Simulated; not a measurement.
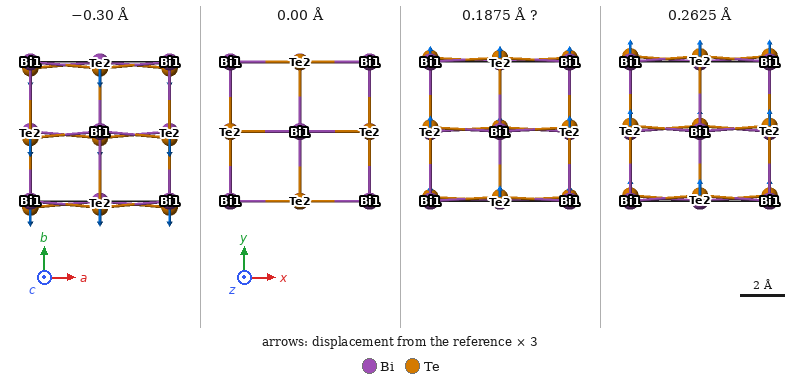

Energy scan for crystalline BiTe (Fm-3m), in which the whole Te sublattice is shifted rigidly, along Cartesian [0 1 0], all else fixed. The picture is a ball-and-stick view of the conventional cell (4 times the calculation's cell), seen along the c axis. Blue arrows: displacements from the reference. Lengths and directions refer to the drawn axes.

All numbers below come from DFT PBEsol, scalar-relativistic, plane waves, PAW. Set-up: plane-wave cutoff 420 eV; k-point mesh 14 × 14 × 14; occupations gaussian; smearing width 0.15 eV; no spin polarisation. Energies (free energies at the smearing named) are counted from the cell as listed in its source, which wasn't relaxed.

```
displacement (Å)  ΔE (meV/cell)
         −0.3000          113.0
         −0.1500           26.2
          0.0000            0.0
          0.0375            1.6
          0.0750            6.4
          0.1125           14.5
          0.1875              ?
          0.2250           61.1
          0.2625           84.8
```

Question: Fill in the missing row.

Answer: A straight line between the two neighbours gives 45.6 meV/cell. A cubic through the four nearest rows (0.0750, 0.1125, 0.2250, 0.2625) gives, with Lagrange weights, (−0.2000)(6.4) + (0.5000)(14.5) + (1.0000)(61.1) + (−0.3000)(84.8) = 41.6 meV/cell. The calculation gives 41.6 meV/cell, so the cubic is right to the digits shown and the straight line 4.0 meV/cell too high, as the curve bends upwards here.

The whole profile:

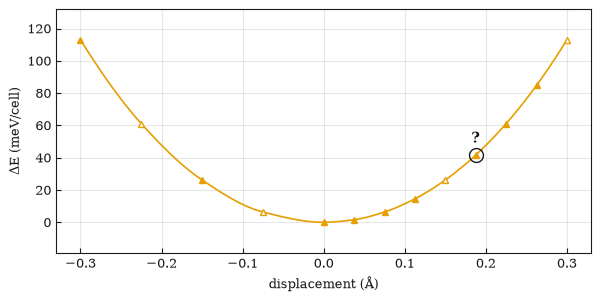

Cost: 9 of the runs behind this (PBEsol single point; inputs of 2 atoms) took 4.4 to 33 s of wall time each (median 28 s), on one thread of Intel Xeon 6975P-C (Granite Rapids) or Intel Xeon Platinum 8259CL (Skylake/Cascade Lake). Launch command: `dft run input.yaml --threads 1 --pin off --max-ram 2560MiB --backend cpu --events-out ev --progress --plain --runs-dir out`. The hosts were shared, so the times are rough. The program was a development build.
